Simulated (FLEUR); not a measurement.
# A series of single points on MgS

System: MgS (2 atoms in the cell).
Method: Kohn-Sham DFT of a periodic cell, r2SCAN, all-electron, no spin polarisation (FLEUR MaX-R8.1 (later development tree)).

The 5 runs differ only in the geometry, by an even scaling of the cell at fixed fractional positions. The structure derives from a Materials Project entry.

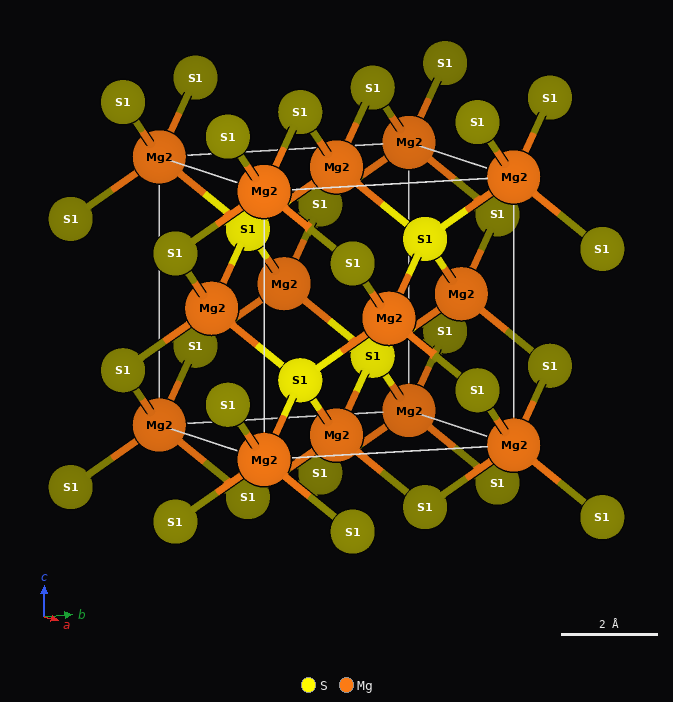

Figure 1. The structure of run 3 (ball-and-stick view of the cell 4 times as large as that of the calculation, set on its symmetry axes, seen slightly off an axis; neighbours outside the cell are drawn fainter; atoms are numbered from 1 in the order of the input).

## Input of run 3
```
<?xml version="1.0" encoding="UTF-8" standalone="no"?>
<fleurInput fleurInputVersion="0.39">
   <comment>
      MgS                                                                                                 
   </comment>
   <calculationSetup>
      <cutoffs Kmax="4.71" Gmax="14.6" GmaxXC="14.6" numbands="0"/>
      <scfLoop itmax="80" minDistance="0.0001" maxIterBroyd="30" imix="Anderson" alpha="0.05" precondParam="0.0" spinf="2.0" sdNocoIR="T"/>
      <coreElectrons ctail="F" frcor="F" kcrel="0" coretail_lmax="0"/>
      <xcFunctional name="LibXC" relativisticCorrections="F">
         <LibXCName exchange="mgga_x_r2scan" correlation="mgga_c_r2scan"/>
         <AuxGGA exchange="117" correlation="130"/>
      </xcFunctional>
      <magnetism jspins="1"/>
      <soc l_soc="F" theta="0.0" phi="0.0" spav="F"/>
      <expertModes spex="0" secvar="F"/>
      <geometryOptimization l_f="F" forcealpha="1.0" forcemix="BFGS" epsdisp="0.00001" epsforce="0.00001"/>
      <ldaU l_linMix="F" mixParam="0.05" spinf="1.0"/>
   </calculationSetup>
   <cell>
      <bzIntegration valenceElectrons="16.0" mode="hist" fermiSmearingEnergy="0.00183747">
         <kPointListSelection listName="default-1"/>
         <!-- k-points included here -->
         <xi:include xmlns:xi="http://www.w3.org/2001/XInclude" href="kpts.xml"> </xi:include>
      </bzIntegration>
      <!-- symmetry operations included here -->
      <xi:include xmlns:xi="http://www.w3.org/2001/XInclude" href="sym.xml"> </xi:include>
      <bulkLattice scale="1.0000000000">
         <bravaisMatrix>
            <row-1>    0.0000000000000000     5.3538209665659346     5.3538209665659346</row-1>
            <row-2>    5.3538209665659346     0.0000000000000000     5.3538209665659346</row-2>
            <row-3>    5.3538209665659346     5.3538209665659346     0.0000000000000000</row-3>
         </bravaisMatrix>
      </bulkLattice>
   </cell>
   <atomSpecies>
      <species name="Sulfur (S)" element="S" atomicNumber="16">
         <mtSphere radius="2.08" gridPoints="711" logIncrement="0.016"/>
         <atomicCutoffs lmax="9" lnonsphr="9"/>
         <electronConfig flipSpins="F">
            <coreConfig>(1s1/2) (2s1/2) (2p1/2) (2p3/2)</coreConfig>
            <valenceConfig>(3s1/2) (3p1/2) (3p3/2)</valenceConfig>
            <stateOccupation state="(3p1/2)" spinUp="0.666667" spinDown="0.666667"/>
            <stateOccupation state="(3p3/2)" spinUp="1.333333" spinDown="1.333333"/>
         </electronConfig>
         <energyParameters s="3" p="3" d="3" f="4"/>
         <lo type="SCLO" l="0" n="3" eDeriv="2"/>
         <lo type="SCLO" l="1" n="3" eDeriv="2"/>
         <lo type="SCLO" l="2" n="3" eDeriv="2"/>
         <lo type="SCLO" l="3" n="4" eDeriv="2"/>
      </species>
      <species name="Magnesium (Mg)" element="Mg" atomicNumber="12">
         <mtSphere radius="2.08" gridPoints="711" logIncrement="0.016"/>
         <atomicCutoffs lmax="9" lnonsphr="9"/>
         <electronConfig flipSpins="F">
            <coreConfig>(1s1/2)</coreConfig>
            <valenceConfig>(2s1/2) (2p1/2) (2p3/2) (3s1/2)</valenceConfig>
         </electronConfig>
         <energyParameters s="3" p="2" d="3" f="4"/>
         <lo type="SCLO" l="0" n="2" eDeriv="0"/>
         <lo type="HELO" l="1" n="3" eDeriv="0"/>
         <lo type="HELO" l="1" n="3" eDeriv="1"/>
         <lo type="SCLO" l="2" n="3" eDeriv="2"/>
         <lo type="SCLO" l="3" n="4" eDeriv="2"/>
      </species>
   </atomSpecies>
   <atomGroups>
      <atomGroup species="Sulfur (S)">
         <relPos label="                   1">1.000/4.000 1.000/4.000 1.000/4.000</relPos>
         <force calculate="T" relaxXYZ="TTT"/>
      </atomGroup>
      <atomGroup species="Magnesium (Mg)">
         <relPos label="                   2">.0000000000 .0000000000 .0000000000</relPos>
         <force calculate="T" relaxXYZ="TTT"/>
      </atomGroup>
   </atomGroups>
   <output dos="F" band="F" slice="F">
      <checks vchk="F" cdinf="F"/>
      <bandDOS minEnergy="-.5*Htr" maxEnergy="0.5*Htr" sigma="0.015" storeEVData="T"/>
      <vacuumDOS vacdos="F" integ="F" star="F" nstars="0" locx1="0.0" locy1="0.0" locx2="0.0" locy2="0.0" nstm="0" tworkf="0.0"/>
      <unfoldingBand unfoldBand="F" supercellX="1" supercellY="1" supercellZ="1"/>
      <plotting iplot="0" polar="F">
         <plot TwoD="T" vec1="  1.0  0.0  0.0" vec2="  0.0  1.0  0.0" vec3="  0.0  0.0  1.0" zero="  0.0  0.0  0.0" file="plot"/>
      </plotting>
      <chargeDensitySlicing numkpt="0" minEigenval="0.0" maxEigenval="0.0" nnne="0" pallst="F"/>
      <specialOutput eonly="F"/>
      <moessbauerParams electricFieldGradient="T" isomerShift="T" coreHyperfine="T" valenceHyperfine="T"/>
      <magneticCircularDichroism mcd="F" energyLo="-10.0" energyUp="0.0"/>
   </output>
  <!-- We include the file relax.xml here to enable relaxations (see documentation) -->
  <xi:include xmlns:xi="http://www.w3.org/2001/XInclude" href="relax.xml"> <xi:fallback/> </xi:include>
</fleurInput>
```

Command:
```bash
inpgen -f crystal.txt -profile fastHighL; fleur_MPI
```

Lattice vectors (Å) and fractional positions of run 3:
```
   0.000000    2.833120    2.833120
   2.833120    0.000000    2.833120
   2.833120    2.833120    0.000000
S   0.250000  0.250000  0.250000
Mg  0.000000  0.000000  0.000000
```

Run 4 has the same physical settings and fractional positions; its lattice vectors (Å) are:
```
   0.000000    2.870402    2.870402
   2.870402    0.000000    2.870402
   2.870402    2.870402    0.000000
```

## Results, with one run withheld

| run | volume per atom (Å³) | free energy per atom, from the lowest run given (meV) | gap on the mesh (eV) |
| --- | --- | --- | --- |
| 1 | 21.376 | 16.12 | 4.27 |
| 2 | 21.831 | 6.70 | 4.29 |
| 3 | 22.740 | 0.00 | 4.11 |
| 4 | 23.650 | ? | ? |
| 5 | 24.105 | 14.41 | 3.81 |

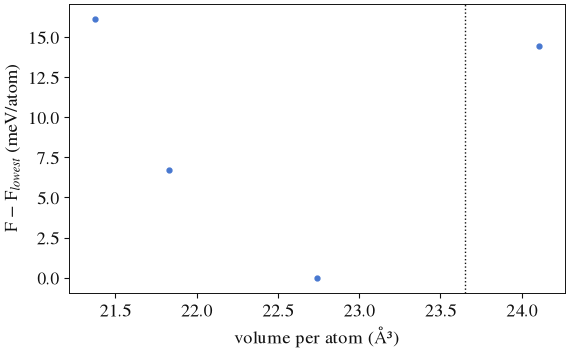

Figure 2. Free energy per atom of the runs given; the dotted line marks run 4.

Estimate the energy of run 4 from the others.

A quadratic polynomial in V^(−2/3) (the Birch–Murnaghan form), fitted to the 4 runs given, misses them by at most 0.03 meV per atom. With x = V^(−2/3) − 0.12557 Å⁻², it reads F = 0.4384 + 1067.8 x + 6.117e+05 x² (meV per atom). At run 4 it gives 6.74 meV per atom, and the run itself gives 6.67. The fit has its minimum at 22.710 Å³ per atom, where V d²F/dV² gives 59.6 GPa: the bulk modulus at this level, since symmetry fixes the shape and the positions. The gap on the mesh lies between 3.81 eV (run 5) and 4.29 eV (run 2); run 4 has 3.90 eV. These are gaps of this functional on this mesh, which can miss the band edges; they aren't the measured gap.

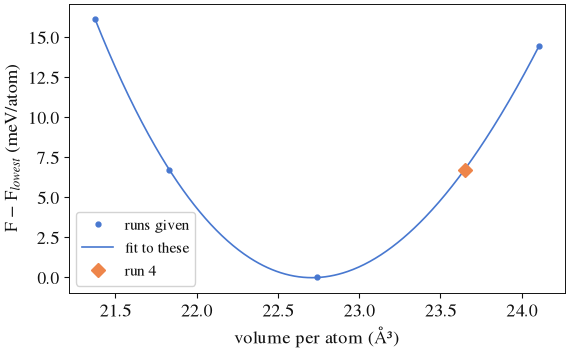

Figure 3. The fit and the withheld run.

## End of the output (run 4)
```
[...]
The functional 'Perdew, Burke & Ernzerhof' is a correlation functional, it belongs to the 'GGA' family and is defined in the reference(s):
[1] J. P. Perdew, K. Burke, and M. Ernzerhof.,  Phys. Rev. Lett. 77, 3865 (1996)
[2] J. P. Perdew, K. Burke, and M. Ernzerhof.,  Phys. Rev. Lett. 78, 1396 (1997)
 Using same functional for VXC and EXC

 Iteration:    11   Distance:       0.00907338 me/bohr^3
The functional 'Hammer, Hansen, and Norskov' is an exchange functional, it belongs to the 'GGA' family and is defined in the reference(s):
[1] B. Hammer, L. B. Hansen, and J. K. Nørskov.,  Phys. Rev. B 59, 7413 (1999)
The functional 'Perdew, Burke & Ernzerhof' is a correlation functional, it belongs to the 'GGA' family and is defined in the reference(s):
[1] J. P. Perdew, K. Burke, and M. Ernzerhof.,  Phys. Rev. Lett. 77, 3865 (1996)
[2] J. P. Perdew, K. Burke, and M. Ernzerhof.,  Phys. Rev. Lett. 78, 1396 (1997)
 Using same functional for VXC and EXC

 Iteration:    12   Distance:       0.00184331 me/bohr^3
The functional 'Hammer, Hansen, and Norskov' is an exchange functional, it belongs to the 'GGA' family and is defined in the reference(s):
[1] B. Hammer, L. B. Hansen, and J. K. Nørskov.,  Phys. Rev. B 59, 7413 (1999)
The functional 'Perdew, Burke & Ernzerhof' is a correlation functional, it belongs to the 'GGA' family and is defined in the reference(s):
[1] J. P. Perdew, K. Burke, and M. Ernzerhof.,  Phys. Rev. Lett. 77, 3865 (1996)
[2] J. P. Perdew, K. Burke, and M. Ernzerhof.,  Phys. Rev. Lett. 78, 1396 (1997)
 Using same functional for VXC and EXC

 Iteration:    13   Distance:       0.00152379 me/bohr^3
The functional 'Hammer, Hansen, and Norskov' is an exchange functional, it belongs to the 'GGA' family and is defined in the reference(s):
[1] B. Hammer, L. B. Hansen, and J. K. Nørskov.,  Phys. Rev. B 59, 7413 (1999)
The functional 'Perdew, Burke & Ernzerhof' is a correlation functional, it belongs to the 'GGA' family and is defined in the reference(s):
[1] J. P. Perdew, K. Burke, and M. Ernzerhof.,  Phys. Rev. Lett. 77, 3865 (1996)
[2] J. P. Perdew, K. Burke, and M. Ernzerhof.,  Phys. Rev. Lett. 78, 1396 (1997)
 Using same functional for VXC and EXC

 Iteration:    14   Distance:       0.00006153 me/bohr^3

 ********************************************************************
 Run finished successfully
 Stop message:
   all done
 ********************************************************************
```

Run times: 5 timed runs behind this (r2SCAN equation of state; inputs of 2 atoms) took 76 s to 2.4 min of wall time each (median 96 s), on one thread of Arm Neoverse V2. The hosts were shared, so the times are rough.
